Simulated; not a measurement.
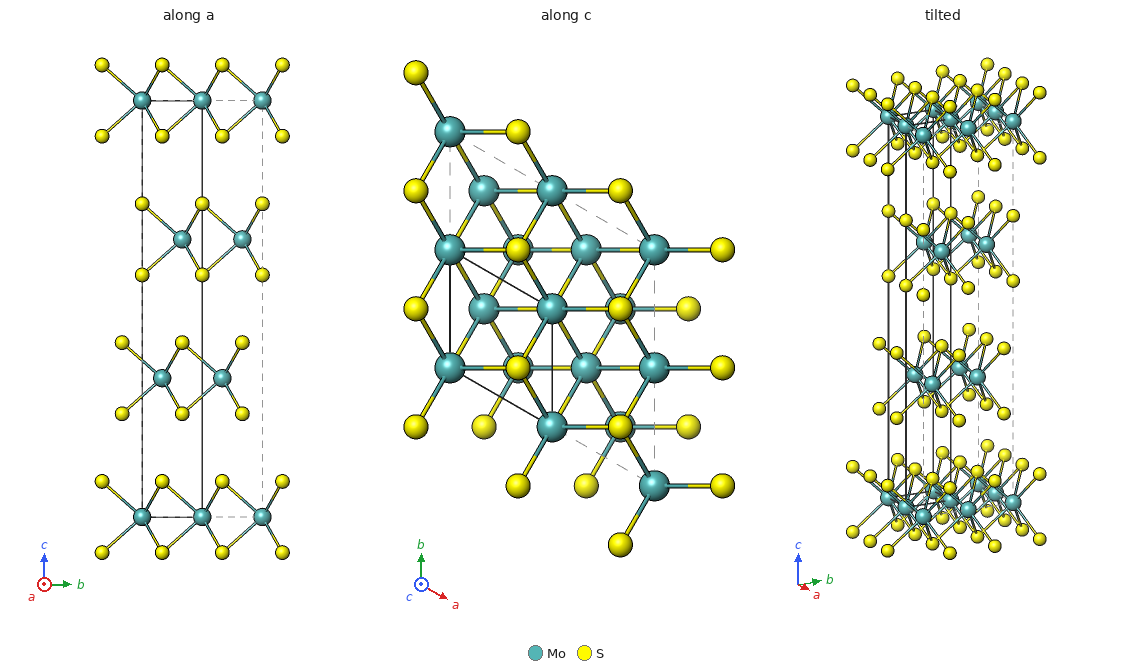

Shown here is a ball-and-stick view of the crystal, taken along the a axis, along the c axis and slightly off an axis. The picture spans 2×2×1 cells, one conventional unit cell being drawn with solid lines. Some atoms of the next cells are drawn as well. Cell: a = 3.080 Å, b = 3.080 Å, c = 18.478 Å, α = 90.00°, β = 90.00°, γ = 120.00°.

The material is MoS$_{2}$. The atoms follow space group R3m (No. 160); the Bravais lattice is rhombohedral (trigonal R). Cell content 3 Mo, 6 S; Z = 3. Mo is linked to six S in a trigonal prismatic arrangement at about 2.4 Å. S is linked to three Mo in a trigonal pyramidal arrangement at about 2.4 Å. Some metal-metal contacts may not be counted. The contacts within bonding distance build MoS2 layers parallel to (001).

It goes back to a structure listed in the Materials Project. Later steps of the study changed the cell or its atoms. It was the input of a calculation with the program.

At this level of theory the cell isn't at rest (compressed, at 5 GPa), so its distances can differ from those at equilibrium, the more so the softer the solid.

Cost: the run behind this (9 atoms in its input) took 1.7 min of wall time on one thread of Arm Neoverse V2, with a peak memory of 0.47 GiB. Command: `dft run input.yaml --threads 1 --pin off --max-ram 2560MiB --backend cpu --events-out ev --progress --plain --runs-dir out`. The host was shared, so the time is rough. The program was a development build.
